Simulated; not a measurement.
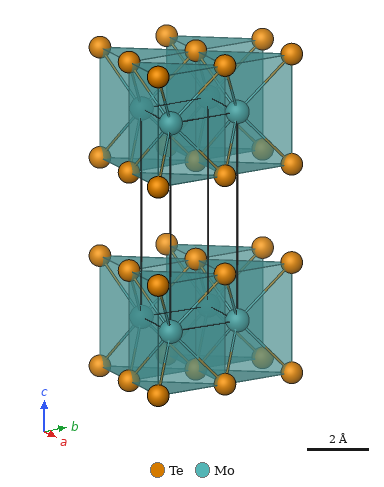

Structure drawing (polyhedral), viewed slightly off an axis. One conventional unit cell is framed, with atoms on its boundary repeated. A few atoms beyond the faces are included.

Cell parameters: a = 3.247 Å, b = 3.247 Å, c = 6.974 Å, α = 90.00°, β = 90.00°, γ = 120.00°.

A stick is drawn for Mo–Te up to 3.31 Å (cut-off distances).

The composition is Te$_{2}$Mo.

### Which space group does it belong to?

P-6m2 (No. 187), with Te on 2h and Mo on 1a.

### What does the coordination shell of Te look like?

Each Te has three Mo in a trigonal pyramidal arrangement at about 2.6 Å.

### Give the coordination environment of Mo.

Six Te in a distorted trigonal prismatic arrangement at about 2.6 Å. Not all metal-metal contacts are counted.

### What extended units do the bonds make?

The bonds build Te2Mo layers parallel to (001).

### Which coordination polyhedra are shown, and how do they join?

The polyhedra are MoTe6 trigonal prisms; they share edges.

The cell started as a structure listed in the Materials Project. Earlier steps of the study may have refined or changed the cell and positions. It went into a calculation with the program.

At this level of theory the cell isn't at rest (compressed, at 25 GPa), so its distances can differ from those at equilibrium, the more so the softer the solid.

Run time: the run behind this (3 atoms in its input, 2 SCF iterations) needed 19 s (wall time) on one thread of Intel Xeon 6975P-C (Granite Rapids), with a peak memory of 0.51 GiB. Command: `dft run input.yaml --threads 1 --pin off --max-ram 2560MiB --backend cpu --events-out ev --progress --plain --runs-dir out`. The host was shared with other jobs. The program was a development build.
